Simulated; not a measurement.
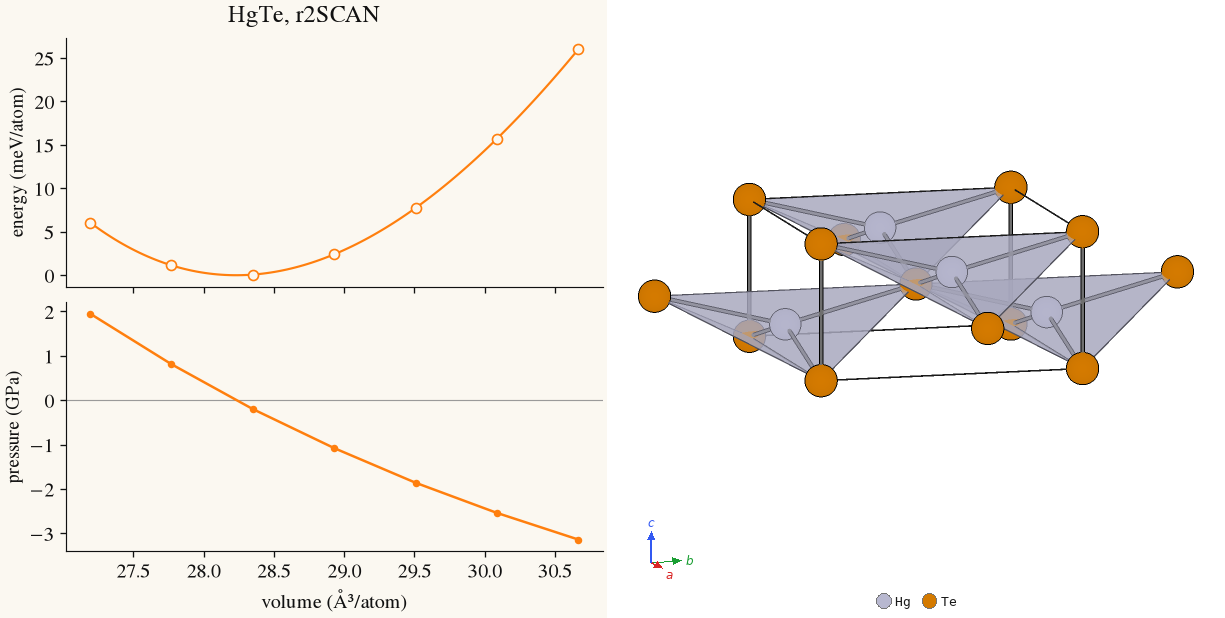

The figure shows the energy and pressure against volume for HgTe, space group I-4m2 (No. 119). The conventional cell is drawn beside the plot.

Cell as given: a = 4.581 Å, b = 4.581 Å, c = 4.581 Å, α = 96.66°, β = 96.66°, γ = 140.19°; 2 atoms.

Method: plane-wave DFT, no spin polarisation; energies at scaled volumes of the given cell, shape and fractions fixed, counted from the fit's minimum, third-order Birch-Murnaghan fit. Level: r2SCAN.

- k mesh: 10×10×10
- occupations: Fermi–Dirac
- smearing width: 0.05 eV
- potentials: built-in PAW
- wave cutoff: 500 eV
- density cutoff: 2000 eV

### What equilibrium volume and bulk modulus follow from the curve?

A third-order Birch–Murnaghan fit gives V0 = 28.23 Å³/atom, B0 = 47.1 GPa and B′ = 5.2.

### What does the pressure do across the range?

It falls from 1.95 GPa at volume 27.19 Å³/atom to −3.14 GPa at 30.66 Å³/atom, and changes sign near 28.24 Å³/atom.

Keep in mind: spin-orbit coupling left out, heavy elements; the atomic fractions, and in a volume scan the shape, are frozen while scaling, which makes layered, chain and framework solids too stiff.

Time and hardware: the r2SCAN equation of state behind this (2 atoms in its input) took 1.7 min of wall time on 2 threads of Arm Neoverse V2. The host was shared, and the program was a development build.
